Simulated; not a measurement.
## Na3Hg (R-3m): the states at the Fermi level

Input

```yaml
crystal:
  lattice:
    - [2.68791892, 1.55187071, 4.40086425]
    - [-2.68791892, 1.55187071, 4.40086425]
    - [0.0, -3.10374142, 4.40086425]
  atoms:
    - { symbol: Na, position: [0.5, 0.5, 0.5] }
    - { symbol: Na, position: [0.25036558, 0.25036558, 0.25036558] }
    - { symbol: Na, position: [0.74963442, 0.74963442, 0.74963442] }
    - { symbol: Hg, position: [0.0, 0.0, 0.0] }
basis:
  ecutwfc: 420
kpoints:
  mp_grid: { grid: [12, 12, 12] }
hamiltonian:
  xc: pbe
scf:
  occupations: { method: gaussian, width: 0.05 }
output:
  forces: true
  eigenvalues: true
  eigenstates:
    nscf_kmesh: { grid: [18, 18, 18] }
    top_band: c6
    de_dk: true
    localisation: true
  stress: true
checkpoint:
  write: ck
  compress: false
  write_wavefunctions: false
  write_every: 100000
```

Run with:

```sh
dft run input.yaml --threads 1 --pin off --max-ram 3072MiB --backend cpu --events-out ev --progress --plain --runs-dir out
```

These are results of an electronic-structure code, DFT PBE, scalar-relativistic, plane waves, PAW; levels and slopes on a dense k mesh at the converged density, not measurements. No spin polarisation. The levels come from a k mesh of 18×18×18 points. Cell and positions as given, without relaxation. The cell comes from a database of computed structures, not from a measurement.

Part 1: The sheets

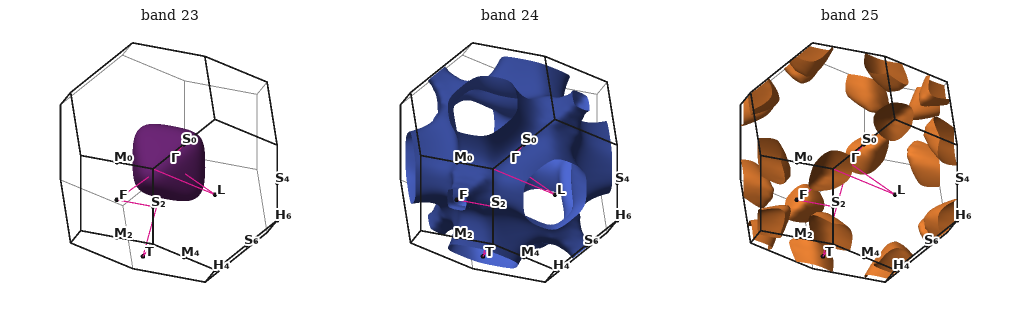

The figure shows the computed Fermi surface of this crystal. Each panel holds one band. The brighter face of a sheet looks towards empty states.

**What does each sheet look like, and where are the electron and hole pockets?**

Three bands cross the Fermi level; this is a three-dimensional metal.

Band 23: one hole pocket centred at Γ (4.2 % of the zone).
Band 24: an open network that joins neighbouring zones in all directions.
Band 25: six electron pockets centred at H₀ (each 1.3 % of the zone).
A pocket cut by a face of the zone is counted once with the part on the opposite face.

Part 2: Cuts and bands

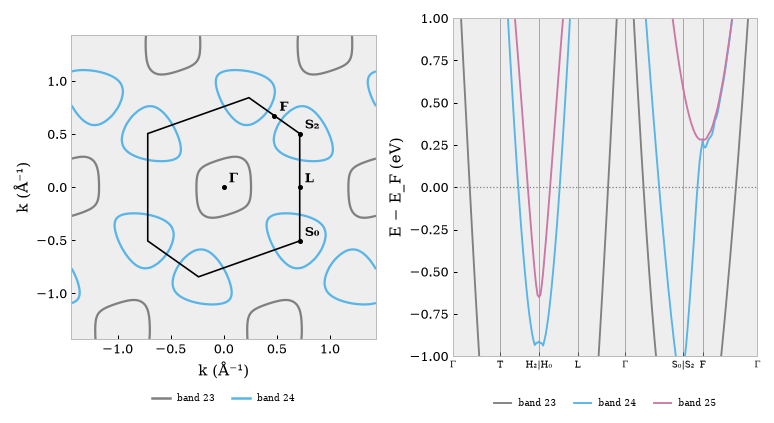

This crystal: cut through the Fermi surface in the plane through Γ, L and F, and the bands that cross the Fermi level.

**Give each band's level at the labelled points, in eV from the Fermi level.**

```csv
band,Γ,T,L,F
band 23,above,below,below,below
band 24,above,above,above,+0.27
band 25,above,above,above,+0.28
```

Negative values are filled states; "above" and "below" lie outside the plotted window.

Part 3: Speeds

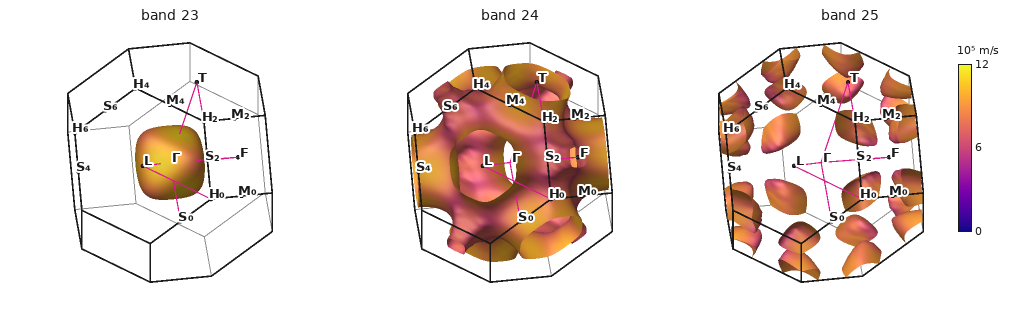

Fermi surface of this crystal, coloured by the Fermi speed.

**Give the range and mean of the Fermi speed for each band.**

Band 23: 8.1 to 11 × 10⁵ m/s over most of the sheet, 9.7 × 10⁵ m/s on average over states. Band 24: 6.4 to 10 × 10⁵ m/s over most of the sheet, 8.0 × 10⁵ m/s on average over states. Band 25: 6.3 to 9.4 × 10⁵ m/s over most of the sheet, 8.1 × 10⁵ m/s on average over states.

**Which of these bands adds most to the density of states at the Fermi level?**

Band 24, with 0.96 of 1.6 states/eV per cell.

Spin-orbit coupling is left out; with Hg it can split, shift or remove sheets. Necks and pockets thinner than about two mesh steps aren't resolved, so separate pockets may in truth be joined.

Cost: 3 min on 1 thread of Arm Neoverse N1 (shared host), peak memory 1 GiB.
